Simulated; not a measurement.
A series of calculations on ScPt

**1. Relaxation**

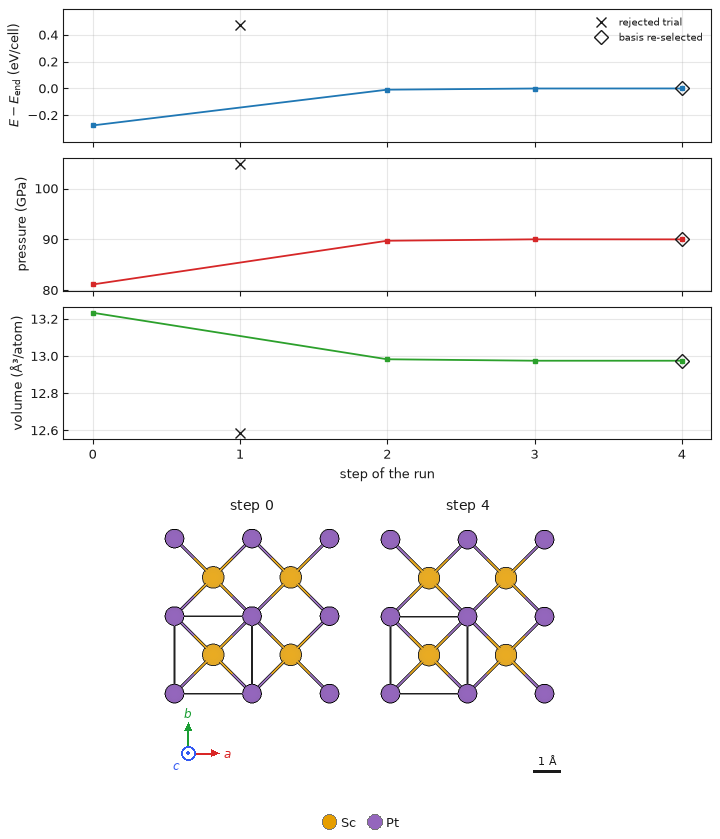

First and last geometry of a relaxation of a crystal of ScPt (set up in Pm-3m), with the history of the run. The picture is a ball-and-stick view of the cell of the calculation, repeated 2 × 2 × 1 with one cell outlined, seen along the c axis.

Case: relaxed at 90 GPa.

Computed with an electronic-structure code, DFT r2SCAN, scalar-relativistic, plane waves, PAW.

Input file:
```yaml
crystal:
  lattice:
    - [2.9801442013, 0.0, 0.0]
    - [0.0, 2.9801442013, 0.0]
    - [0.0, 0.0, 2.9801442013]
  atoms:
    - { symbol: Sc, position: [0.5, 0.5, 0.5] }
    - { symbol: Pt, position: [0.0, 0.0, 0.0] }
basis:
  ecutwfc: 500
kpoints:
  mp_grid: { grid: [14, 14, 14] }
hamiltonian:
  xc: r2scan
scf:
  occupations: { method: gaussian, width: 0.1 }
output:
  forces: true
  stress: true
  eigenvalues: true
relax:
  adjacent_minimum: "off"
  f_tol: 0.008
  max_steps: 50
  cell: { stress_tol: 0.08, p_target: 90.0 }
```

Command:
```bash
dft run input.yaml --threads 1 --pin off --max-ram 2560MiB --backend cpu --events-out ev --progress --plain --runs-dir out
```

### Did the run converge, and what did it change?

It converged. The atoms keep their places relative to the cell (all moves are under 0.005 Å). The volume changes by −2.0 %, with a = b = c 2.980 → 2.961 Å (−0.7 %). Among the contacts that change: Sc1–Sc1 2.980 → 2.961 Å, Sc1–Pt2 2.581 → 2.564 Å. The space group stays Pm-3m (No. 221). After 2 accepted moves (4 points after the start) the energy has risen by 0.276 eV per cell of the calculation. With the target pressure of 90 GPa, the enthalpy E + pV changes by −14.5 meV per cell of the calculation. All forces vanish by symmetry, so only the cell relaxes. The pressure goes from 81.12 to 90.00 GPa. The line search rejected the trial step at point 1 of the run, counted from 0. The SCF was repeated once at an unchanged geometry on a basis and grid sized afresh for the cell, which shifted the energy by 0.4 meV per cell of the calculation at most. Cost: 70 s on 1 thread of Arm Neoverse N1, on a shared host, peak memory 0.43 GiB.

**2. Relaxation**

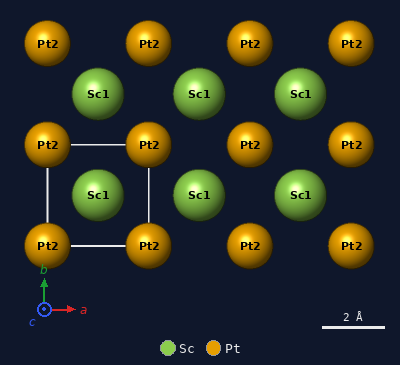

Starting structure of a crystal of ScPt (set up in Pm-3m). Style: spheres-only. Shown: the cell of the calculation, repeated 3 × 2 × 1 with one cell outlined, along the c axis.

These are results of DFT r2SCAN, scalar-relativistic, plane waves, PAW, not measurements.

Input
```yaml
crystal:
  lattice:
    - [3.27, 0.0, 0.0]
    - [0.0, 3.27, 0.0]
    - [0.0, 0.0, 3.27]
  atoms:
    - { symbol: Sc, position: [0.5, 0.5, 0.5] }
    - { symbol: Pt, position: [0.0, 0.0, 0.0] }
basis:
  ecutwfc: 500
kpoints:
  mp_grid: { grid: [14, 14, 14] }
hamiltonian:
  xc: r2scan
scf:
  occupations: { method: gaussian, width: 0.1 }
output:
  forces: true
  stress: true
  eigenvalues: true
relax:
  adjacent_minimum: "off"
  f_tol: 0.005
  max_steps: 80
  cell: { stress_tol: 0.05 }
```

Command:
```bash
dft run input.yaml --threads 1 --pin off --max-ram 2560MiB --backend cpu --events-out ev --progress --plain --runs-dir out
```

Q: Where does the relaxation end?

A: The atoms keep their places relative to the cell (all moves are under 0.005 Å). The volume changes by +1.3 %, with a = b = c 3.270 → 3.284 Å (+0.4 %). Near-neighbour distances that change, for instance: Sc1–Sc1 3.270 → 3.284 Å, Sc1–Pt2 2.832 → 2.844 Å. The space group stays Pm-3m (No. 221). The energy falls by 1.5 meV per atom in 2 accepted moves (4 points after the start). All forces vanish by symmetry, so only the cell relaxes. The pressure goes from 2.05 to 0.00 GPa. The line search rejected the trial step at point 1 of the run, counted from 0. At 1 point the geometry stayed and the basis and grid were re-selected for the new cell (energy shift of 0.1 meV per atom at most each time).

**3. Series**

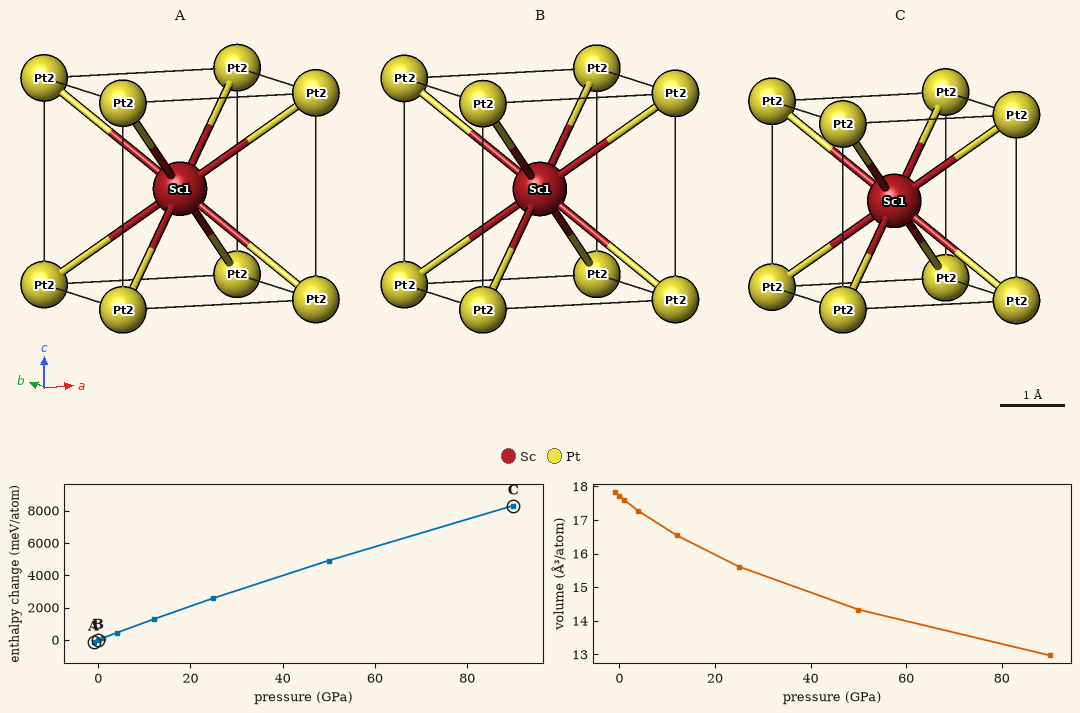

Members of a series of calculations on crystalline ScPt (set up in Pm-3m), marked on the first curve. The picture is a ball-and-stick view of the cell of the calculation, seen slightly off an axis.

Method: DFT r2SCAN, scalar-relativistic, plane waves, PAW. (plane-wave cutoff 500 eV; k-point mesh 14 × 14 × 14; occupations gaussian; smearing width 0.1 eV; no spin polarisation)

### How does the crystal respond to pressure?

The structure is relaxed at several pressures. A (pressure −1.0 GPa): enthalpy change −111 meV/atom, volume 17.84 Å³ per atom. B (pressure 0.0 GPa): enthalpy change 0.0 meV/atom, volume 17.71 Å³ per atom. C (pressure 90.0 GPa): enthalpy change 8312 meV/atom, volume 12.98 Å³ per atom. The rest compares A with C. The drawn cell changes as follows: a = b = c 3.292 → 2.961 Å (−10.1 %); the volume changes by −27.2 %. Among the bonded contacts that change: Pt–Sc 2.851 → 2.564 Å.
